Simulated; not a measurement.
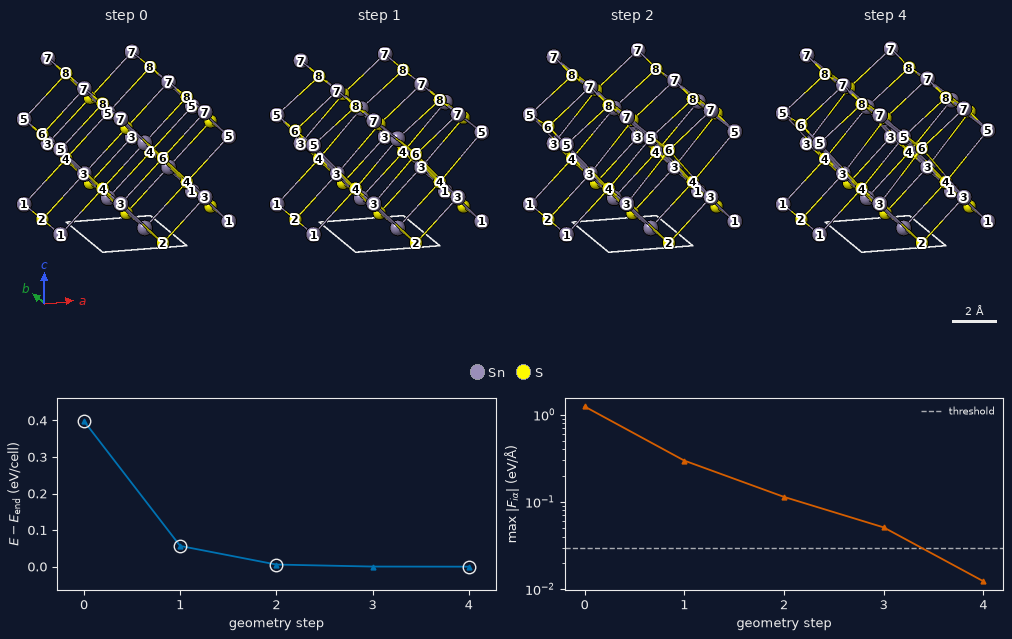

Frames of a constrained relaxation of a slab of composition SnS (cut from the Fm-3m phase), marked on the history of the run. Style: ball-and-stick. Shown: the cell of the calculation, outlined in the plane, without the vacuum, slightly off an axis.

Case: clean slab, lower half held. The slab is the (1 1 0) face of SnS. 4 atoms are held fixed.

Theory: DFT PBEsol, scalar-relativistic, plane waves, PAW. Settings: plane-wave cutoff 420 eV; k-point mesh 7 × 5 × 1; occupations gaussian; smearing width 0.05 eV; no spin polarisation; dipole correction; atoms relaxed in a fixed cell; force threshold 0.03 eV/Å; at most 70 steps.

Q: What happens along the run?

A: After 4 geometry steps the energy has fallen by 0.398 eV per cell of the calculation. The largest force component left free by the constraints goes from 1.2 to 0.012 eV/Å. The atom that moves furthest is S6 (0.46 Å along the normal (+c)). By element the largest moves are S 0.46 Å, Sn 0.29 Å. The cell doesn't change. Some distances before and after: Sn3–S6 2.870 → 3.214 Å, S4–Sn5 2.870 → 3.079 Å, S6–Sn7 2.870 → 2.661 Å, Sn5–S6 2.870 → 2.875 Å. Bond angles that change, for instance: S8–Sn5–S8 90.0° → 99.6°, Sn5–S8–Sn5 90.0° → 99.6°, S6–Sn7–S6 90.0° → 99.4°. From step 0 to 1: Sn5 moves most (0.20 Å), energy −0.342 eV per cell of the calculation. From step 1 to 2: S6 moves most (0.19 Å), energy −50.9 meV per cell of the calculation. From step 2 to 4: S6 moves most (0.09 Å), energy −5.8 meV per cell of the calculation.

| step | E − E(0), meV/atom | largest force component, eV/Å |
| --- | --- | --- |
| 0 | 0.00 | 1.2449 |
| 1 | -42.71 | 0.2983 |
| 2 | -49.08 | 0.1144 |
| 3 | -49.76 | 0.0511 |
| 4 | -49.81 | 0.0123 |

Cost: a run of the PBEsol relaxation behind this (8 atoms in its input) took 38 s (wall time) on 2 threads of AMD EPYC 9R45 (Zen 5), with a peak memory of 0.87 GiB. The command was `dft run input.yaml --threads 2 --pin off --max-ram 5120MiB --backend cpu --events-out ev --progress --plain --runs-dir out`. The host was shared, so the time is rough. The program was a development build.
